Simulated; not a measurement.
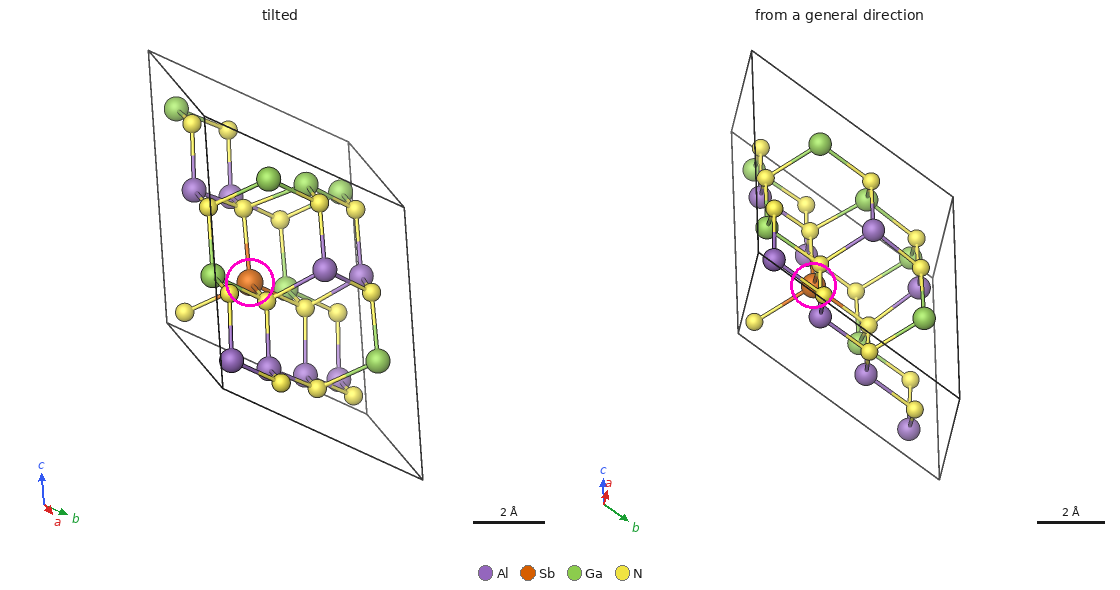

The figure gives a ball-and-stick picture of the atoms, viewed slightly off an axis and from a general direction. The edges of the supercell are marked. The host is AlGaN₂, in a cell of 32 sites, and the cell carries a charge of +1. A ring marks the defect's site.

Question: Describe the defect.

Answer: Antimony on a gallium site (a substitutional impurity). It is bonded to four N in a tetrahedral arrangement at about 2.1 Å.

Computational set-up: DFT PBE, scalar-relativistic, plane waves, PAW, a kinetic-energy cutoff of 420 eV, a 2×2×2 k-point grid, Gaussian smearing of 0.01 eV, collinear spins.

Question: Does the defect leave unpaired spin?

Answer: Yes, a net moment of 1.0 μB per cell in this solution.

The atoms were relaxed in the host's cell with the program, DFT PBE, scalar-relativistic, plane waves, PAW.

Timing: the PBE relaxation behind this (32 atoms in its input) took 78 s of wall time on 4 threads (processor not recorded). Command: `dft run input.yaml --threads 4 --pin off --max-ram 6144MiB --backend cpu --events-out ev --progress --plain --runs-dir out`. The program was a development build.
